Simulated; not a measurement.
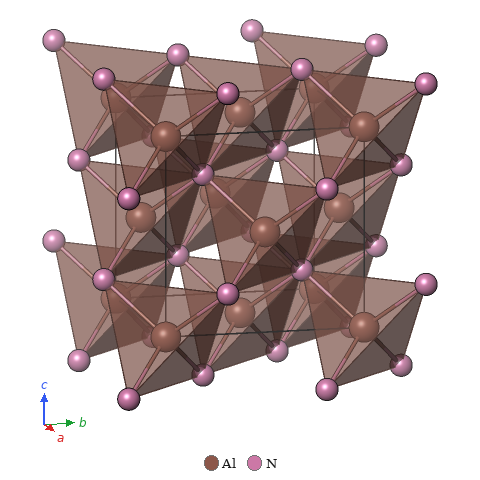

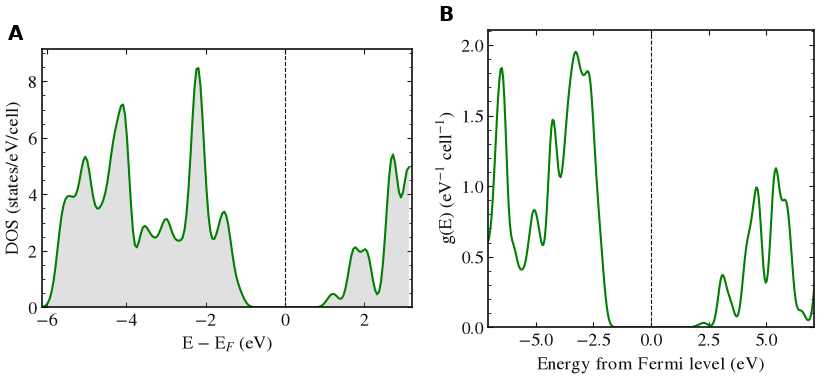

The first picture shows a structure, the second two computed total densities of states of different materials (energies from the Fermi level, put mid-gap where there is a gap; curves built from the levels of the k mesh are broadened by Gaussians of 0.3 to 0.4 eV). The structure was calculated with DFT, HSE06, plane waves, PAW, no spin polarisation.

Question: Which plot belongs to the structure shown?

Answer: B. The structure is AlN, space group F-43m, 2 atoms in the cell, hydrostatic strain +5.2%, and the calculation gives a gap of 4.1 eV. The other plot: A is SrTiO$_{3}$, space group Pm-3m (No. 221), 5 atoms in the cell (r2SCAN, gap 2.3 eV).

Timing: of two timed runs behind this (inputs of 2 to 5 atoms), the shorter took 1.9 s of wall time and the longer 12 s, on 4 threads of Arm Neoverse V1 or Arm Neoverse V2. The hosts were shared with other jobs. The program was a development build.
